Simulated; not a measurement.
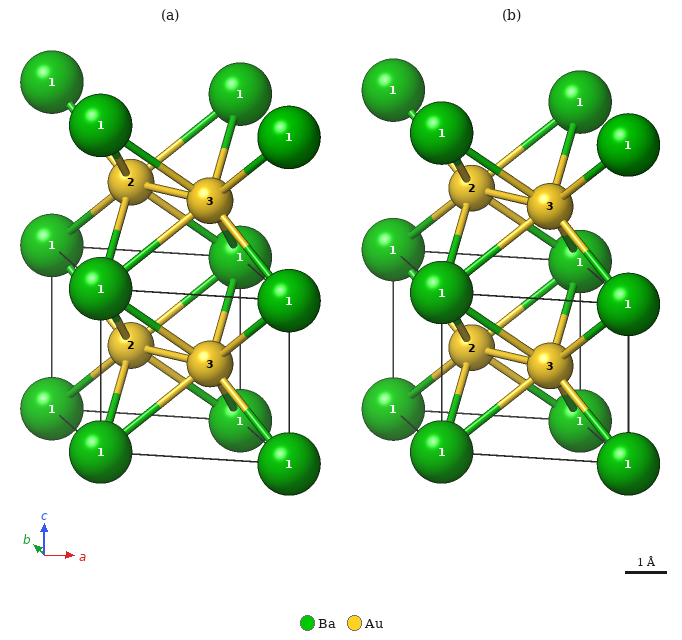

Left: a symmetric starting cell of BaAu$_{2}$. Right: the same structure after one change, at the same scale. Style: ball-and-stick. Shown: the cell of the calculation, repeated 1 × 1 × 2 with one cell outlined, slightly off an axis.

Theory: DFT PBEsol, scalar-relativistic, plane waves, PAW. Set-up: plane-wave cutoff 420 eV; k-point mesh 12 × 12 × 10; occupations gaussian; smearing width 0.1 eV; no spin polarisation.

Q: What was changed?

A: The cell is strained by −2.3 % along c and −0.8 % across it (volume −4.0 %), the atoms keeping their fractional coordinates. No relaxation follows. The starting cell wasn't computed here and needn't be at equilibrium, so the pressure needn't be due to the change alone.

Q: What does the change do?

A: The pressure is 1.5 GPa (not all of it need come from the change, since the unchanged cell can be under pressure at this level too). The principal stresses (compression positive) are 1.3 GPa along c and 1.6 GPa across it. All forces vanish by symmetry. Some distances before and after: Au–Ba 3.455 → 3.407 Å, Au–Au 2.774 → 2.750 Å. The space group stays P6/mmm (No. 191).

Cost: the PBEsol single point behind this (3 atoms in its input) took 35 s of wall time on one thread (processor not recorded). The command was `dft run input.yaml --threads 1 --pin off --max-ram 1331MiB --backend cpu --events-out ev --progress --plain --runs-dir out`. The program was a development build.
